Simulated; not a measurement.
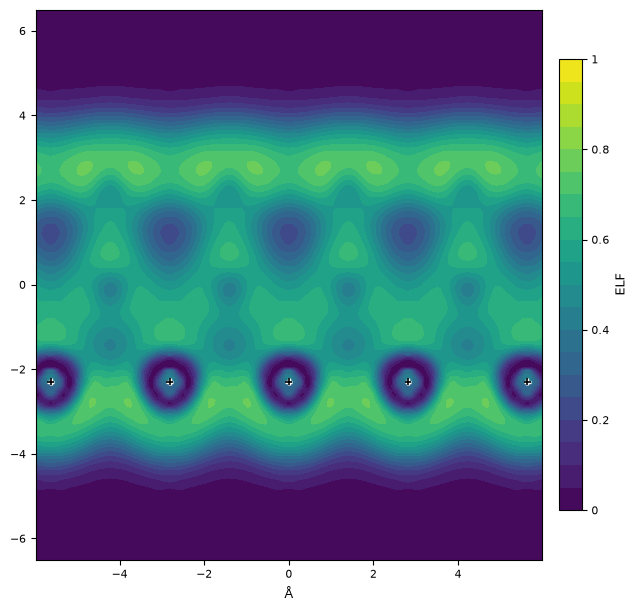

The electron localisation function on a plane through atoms (crosses mark nuclei in the plane).

Theory: DFT PBE+D3(BJ), scalar-relativistic, plane waves, PAW.

Candidates:
A. Al (slab), a = 5.63 Å, b = 5.63 Å, c = 20.60 Å, α = 90.00°, β = 90.00°, γ = 120.00°. 
B. Y2C, a = 3.57 Å, b = 3.57 Å, c = 18.13 Å, α = 90.00°, β = 90.00°, γ = 120.00°. Space group R-3m.

> Which system is this?

Candidate A: Al on the (100) plane of the calculation cell, a cut from vacuum to vacuum, which holds Al. Al–Al (2.82 Å): the ELF peaks at about 0.70 between the atoms.

Of two timed runs behind this, the shorter took 6.5 s of wall time and the longer 34 s, on 2 threads of Arm Neoverse V1 or Arm Neoverse V2. Shared hosts; development build.
